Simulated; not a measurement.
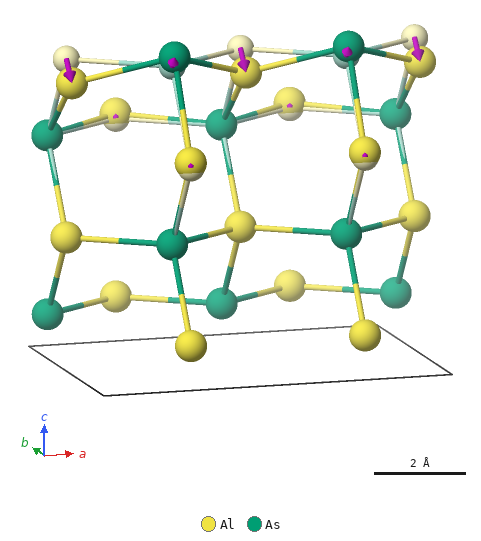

This is a constrained relaxation of a slab of composition AlAs (cut from the F-43m phase). The starting structure is drawn faded, the final one solid; purple arrows show the displacements, at their true length.

A ball-and-stick model of the cell of the calculation, outlined in the plane, without the vacuum (origin shifted), seen slightly off an axis.

Case: clean slab, lower planes held. The slab is the (1 1 0) face of AlAs. 8 atoms are held fixed.

Computed with an electronic-structure code, DFT PBE+D3(BJ), scalar-relativistic, plane waves, PAW.

The input:
```yaml
crystal:
  lattice:
    - [8.0103882437, 0.0, 0.0]
    - [0.0, 5.664199847, 0.0]
    - [0.0, 0.0, 22.0077911828]
  atoms:
    - { symbol: Al, position: [0.25, 0.5, 0.3635076293] }
    - { symbol: Al, position: [0.75, 0.5, 0.3635076293] }
    - { symbol: As, position: [0.5, 0.25, 0.3635076293] }
    - { symbol: As, position: [0.0, 0.25, 0.3635076293] }
    - { symbol: Al, position: [0.5, 0.0, 0.4545025431] }
    - { symbol: Al, position: [0.0, 0.0, 0.4545025431] }
    - { symbol: As, position: [0.75, 0.75, 0.4545025431] }
    - { symbol: As, position: [0.25, 0.75, 0.4545025431] }
    - { symbol: Al, position: [0.75, 0.5, 0.5454974569] }
    - { symbol: Al, position: [0.25, 0.5, 0.5454974569] }
    - { symbol: As, position: [0.0, 0.25, 0.5454974569] }
    - { symbol: As, position: [0.5, 0.25, 0.5454974569] }
    - { symbol: Al, position: [0.0, 0.0, 0.6364923707] }
    - { symbol: Al, position: [0.5, 0.0, 0.6364923707] }
    - { symbol: As, position: [0.25, 0.75, 0.6364923707] }
    - { symbol: As, position: [0.75, 0.75, 0.6364923707] }
basis:
  ecutwfc: 420
kpoints:
  mp_grid: { grid: [2, 3, 1] }
hamiltonian:
  xc: pbe
  dispersion: d3bj
scf:
  occupations: { method: gaussian, width: 0.05 }
output:
  forces: true
  eigenvalues: true
  write_density: true
  write_potential: true
  elf: true
  volumetric_format: npy
relax:
  adjacent_minimum: "off"
  f_tol: 0.03
  max_steps: 70
  constraints: [{ sites: [0, 1, 2, 3, 4, 5, 6, 7] }]
efield:
  axis: 3
  dipole_correction: true
  ramp_width: 0.04
```

Run as
```bash
dft run input.yaml --threads 4 --pin off --max-ram 10240MiB --backend cpu --events-out ev --progress --plain --runs-dir out
```

> Which element moves most?

Aluminium: up to 0.62 Å, against 0.30 Å for arsenic.

> What happened in the run?

The largest moves, 0.62 Å, are those of Al13 and Al14. Al13 goes at 42° to the normal (−c side). Largest moves by element: Al 0.62 Å, As 0.30 Å. The lattice vectors keep their values. Among the contacts that change: As7–Al9 2.453 → 2.524 Å, As11–Al13 2.453 → 2.409 Å, Al13–As15 2.453 → 2.427 Å, Al5–As12 2.453 → 2.475 Å. Among the angles between lasting bonds that change: Al10–As15–Al13 109.5° → 89.5°, Al5–As12–Al14 109.5° → 94.0°, As11–Al13–As15 109.5° → 123.9°. Over 4 geometry steps the energy falls by 1.244 eV per cell of the calculation. Largest force component left free by the constraints: 1.3 eV/Å at the start, 0.013 eV/Å at the end. The run took 66 s on 4 threads of Arm Neoverse V1, with other jobs on the host, peak memory 1.6 GiB.
